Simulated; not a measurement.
Given this structure:

```cif
data_structure
_symmetry_space_group_name_H-M 'P 63/m m c'
_symmetry_Int_Tables_number 194
_cell_length_a 2.7989
_cell_length_b 2.7989
_cell_length_c 4.6189
_cell_angle_alpha 90.000
_cell_angle_beta 90.000
_cell_angle_gamma 120.000
_cell_volume 31.34
loop_
_atom_site_label
_atom_site_type_symbol
_atom_site_symmetry_multiplicity
_atom_site_Wyckoff_symbol
_atom_site_fract_x
_atom_site_fract_y
_atom_site_fract_z
_atom_site_occupancy
Si1 Si 2 c 0.33333 0.66667 0.25000 1
```

Question: Describe what this structure looks like.

Answer: The element is silicon. Space group: P6_3/mmc (No. 194). Lattice: primitive hexagonal. Type of structure: hexagonal close-packed (Mg type). The cell holds two atoms. Each Si atom is coordinated by twelve Si in an anticuboctahedral arrangement at 2.80 to 2.82 Å. The bonds build a three-dimensional framework.

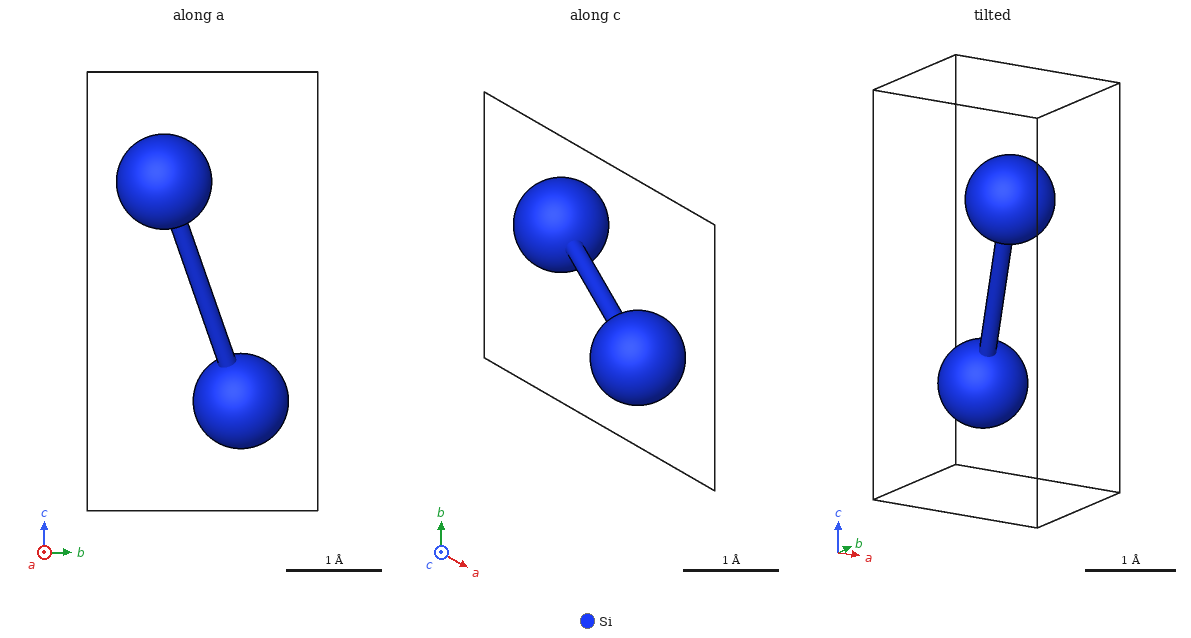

View along the a axis, along the c axis and slightly off an axis, drawn as a ball-and-stick model. The lines enclose the conventional unit cell; boundary atoms appear with their images. Colours: silicon blue.

The structure comes from a structure listed in the Materials Project. The cell was then strained or its atoms displaced on purpose. It went into a calculation with the program.

At this level of theory the cell isn't at rest (stretched, at -9 GPa), so its distances can differ from those at equilibrium, the more so the softer the solid.

Timing: the r2SCAN single point behind this (2 atoms in its input) needed 12 s of wall time on one thread of Arm Neoverse V2, with a peak memory of 0.46 GiB. Launch command: `dft run input.yaml --threads 1 --pin off --max-ram 2560MiB --backend cpu --events-out ev --progress --plain --runs-dir out`. The host was shared, and the program was a development build.
